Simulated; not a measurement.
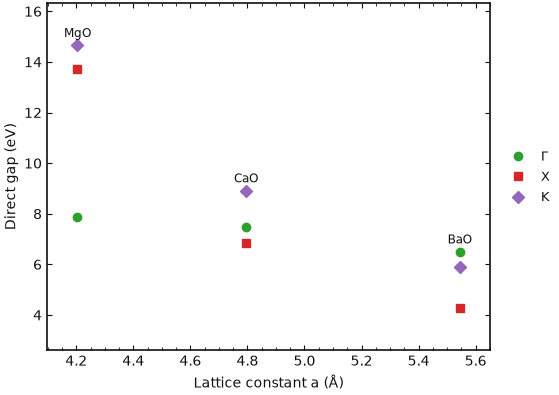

Direct gap at each named k point, for three rocksalt crystals against the lattice constant, each in a cell relaxed with r2SCAN. All by the program with r2SCAN0, without spin-orbit coupling, no moments; potentials: built-in PAW set.

> How does the value at Γ change from Mg to Ba?

MgO 7.88, CaO 7.49 and BaO 6.50 eV: it falls at each step to the heavier element.

```
compound  a (Å)  k mesh  Γ (eV)  X (eV)  K (eV)  smallest gap found (eV)
     MgO  4.204   8×8×8    7.88   13.72   14.65                     7.88
     CaO  4.795   6×6×6    7.49    6.85    8.91                     6.43
     BaO  5.544   6×6×6    6.50    4.27    5.89                     4.27
```

The k mesh is thin for exact exchange. The PAW data sets were made with another functional. BaO: spin-orbit coupling is left out, which matters for Ba. In CaO the smallest gap is indirect or lies off these points.

Time and hardware: 3 timed runs behind this (r2SCAN0 single point; inputs of 2 atoms) took 13 to 53 s of wall time each, on 2 to 4 threads of Arm Neoverse V2 (where recorded). Some hosts were shared, so the times are rough. The program was a development build.
